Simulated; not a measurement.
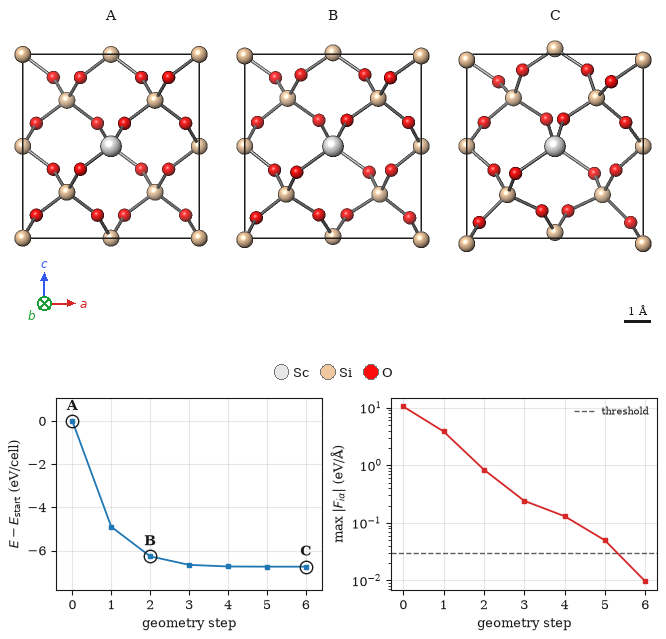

Frames of a relaxation of a defect cell of composition ScSi7O16, marked on the history of the run. The picture is a ball-and-stick view of the cell of the calculation, seen along the b axis.

Theory: DFT PBEsol, scalar-relativistic, plane waves, PAW. (plane-wave cutoff 420 eV; k-point mesh 2 × 2 × 2; occupations gaussian; smearing width 0.02 eV; mesh shifted by (0.5, 0.5, 0.5); collinear spin; atoms relaxed in a fixed cell; force threshold 0.03 eV/Å; at most 40 steps)

### What happens along the run?

The largest moves, 0.44 Å, are those of O atoms. By element the largest moves are O 0.44 Å, Si 0.22 Å. Sc stays in place. The cell stays as it was. Some distances before and after: O–Sc 1.619 → 1.940 Å, O–Si 1.619 → 1.604 Å, O–Si 1.619 → 1.625 Å. Bond angles that change, for instance: Sc–O–Si 145.5° → 127.1°, Si–O–Si 145.5° → 154.0°, Si–O–Si 145.5° → 138.6°. Over 6 geometry steps the energy falls by 6.749 eV per cell of the calculation. Largest force component: 10 eV/Å at the start, 0.0097 eV/Å at the end. From step 0 to 2: O atoms move most (0.26 Å), energy −6.270 eV per cell of the calculation. From step 2 to 6: O atoms move most (0.26 Å), energy −0.479 eV per cell of the calculation.

Limits of the set-up: the periodic images lie only 7.0 Å apart, so the values are limited by the cell's size.

Run time: the PBEsol relaxation behind this (24 atoms in its input) took 14 s on 8 threads of Arm Neoverse V2, with a peak memory of 0.71 GiB. Launch command: `dft run input.yaml --threads 8 --pin off --max-ram 16384MiB --backend cpu --events-out ev --progress --plain --runs-dir out`. The host was shared with other jobs. The program was a development build.
